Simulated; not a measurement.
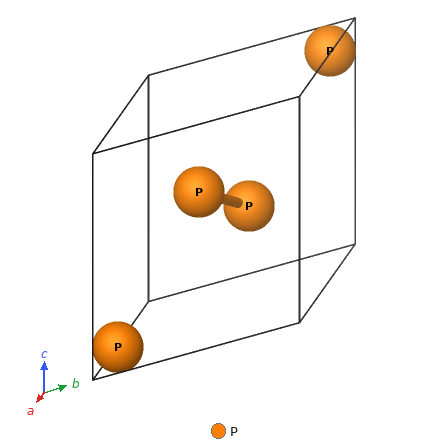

System: a slab cut from P (slab content P₁₆), space group Cmce (No. 64). The picture shows the bulk cell.

Starting cell:
```yaml
crystal:
  lattice:
    - [1.64980, -5.50995, 0.00000]
    - [1.64980, 5.50995, 0.00000]
    - [0.00000, 0.00000, 4.55530]
  atoms:
    - { symbol: P, position: [0.09543, 0.90457, 0.91156] }
    - { symbol: P, position: [0.59543, 0.40457, 0.58844] }
    - { symbol: P, position: [0.90457, 0.09543, 0.08844] }
    - { symbol: P, position: [0.40457, 0.59543, 0.41156] }
```

One of the inputs:
```
crystal:
  lattice:
    - [3.2996010525, 0.0, 0.0]
    - [-1.6498005262, 7.1491488189, 0.0]
    - [0.0, 0.0, 27.0821783627]
  atoms:
    - { symbol: P, position: [0.1642691099, 0.3285382197, 0.2769348868] }
    - { symbol: P, position: [0.8791377547, 0.7582755095, 0.2922691994] }
    - { symbol: P, position: [0.7298603724, 0.4597207448, 0.3188217714] }
    - { symbol: P, position: [0.4447290173, 0.8894580346, 0.3341560839] }
    - { symbol: P, position: [0.3672684856, 0.7345369711, 0.4065712299] }
    - { symbol: P, position: [0.0821371305, 0.1642742609, 0.4219055425] }
    - { symbol: P, position: [0.9328597481, 0.8657194962, 0.4484581145] }
    - { symbol: P, position: [0.647728393, 0.295456786, 0.463792427] }
    - { symbol: P, position: [0.5702678613, 0.1405357226, 0.536207573] }
    - { symbol: P, position: [0.2851365062, 0.5702730123, 0.5515418855] }
    - { symbol: P, position: [0.1358591238, 0.2717182477, 0.5780944575] }
    - { symbol: P, position: [0.8507277687, 0.7014555374, 0.5934287701] }
    - { symbol: P, position: [0.773267237, 0.546534474, 0.6658439161] }
    - { symbol: P, position: [0.4881358819, 0.9762717638, 0.6811782286] }
    - { symbol: P, position: [0.3388584995, 0.6777169991, 0.7077308006] }
    - { symbol: P, position: [0.0537271444, 0.1074542889, 0.7230651132] }
basis:
  ecutwfc: 500
kpoints:
  mp_grid: { grid: [11, 5, 1] }
hamiltonian:
  xc: r2scan
scf:
  occupations: { method: gaussian, width: 0.05 }
output:
  forces: true
  eigenvalues: true
relax:
  adjacent_minimum: "off"
  f_tol: 0.02
  max_steps: 60
efield:
  axis: 3
  dipole_correction: true
  ramp_width: 0.04
```

Command:
```bash
dft run input.yaml --threads 2 --pin off --max-ram 5120MiB --backend cpu --events-out ev --progress --plain --runs-dir out
```

How it was computed, with an electronic-structure code: spacing and rumpling of the atomic planes of a slab cut from the relaxed bulk cell along the Miller plane (conventional indices), bottom to top, after all atoms relax, plane waves with PAW datasets, Γ-centred k mesh. Level: r2SCAN, no spin polarisation.

space group in which the indices count 64; Miller index h 0; Miller index k 2; Miller index l 1; top plane P; bottom plane P; planes 16; surface cell (1, 1); slab thickness as cut 12.08 Å; vacuum 15 Å; surface area 23.59 Å²; surface a 3.3 Å; surface b 7.337 Å; surface angle 103 °; slab atoms 16; wave cutoff 500 eV; k mesh 11×5×1; occupations Gaussian; smearing width 0.05 eV; boundary dipole corrected.

What does the calculation give for the spacing change of each pair of planes? The cases: 1–2; 2–3; 3–4; 4–5; 5–6; 6–7; 7–8; 8–9; 9–10; 10–11; 11–12; 12–13; 13–14; 14–15; 15–16.

The least value, −0.234 Å, is that of 1–2 and 15–16, and the largest, 0.164 Å, that of 5–6 and 11–12. In rising order: 1–2 (−0.234), 15–16 (−0.234), 4–5 (−0.119), 12–13 (−0.119), 6–7 (−0.064), 10–11 (−0.064), 13–14 (−0.032), 3–4 (−0.031), 8–9 (0.011), 2–3 (0.042), 14–15 (0.042), 7–8 (0.063), 9–10 (0.063), 5–6 (0.164), 11–12 (0.164), in Å. The spacing to next, in Å, is 0.181 for 1–2, 0.761 for 2–3, 0.384 for 3–4, 1.842 for 4–5, 0.579 for 5–6, 0.655 for 6–7, 0.478 for 7–8, 1.972 for 8–9, 0.478 for 9–10, 0.655 for 10–11, 0.579 for 11–12, 1.842 for 12–13, 0.384 for 13–14, 0.762 for 14–15 and 0.181 for 15–16.

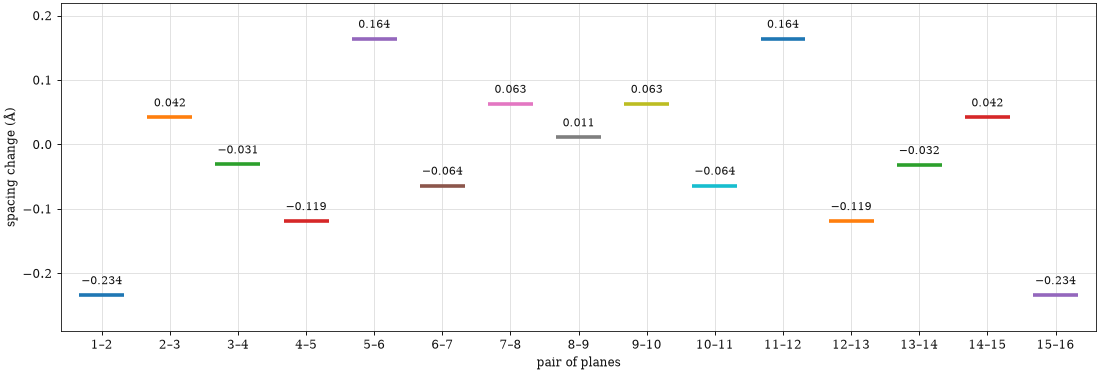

Caveats: a crossing between the sampled k points may be missed; k mesh lowers the symmetry; the slab's middle relaxes too.

Wall times with 16 atoms in the input, where recorded: r2SCAN single point, 59 s; r2SCAN relaxation, 7.8 min. They ran on 2 threads of Intel Xeon 6975P-C (Granite Rapids). The times give a sense of scale, and aren't a controlled comparison. The hosts were shared, and the program was a development build.
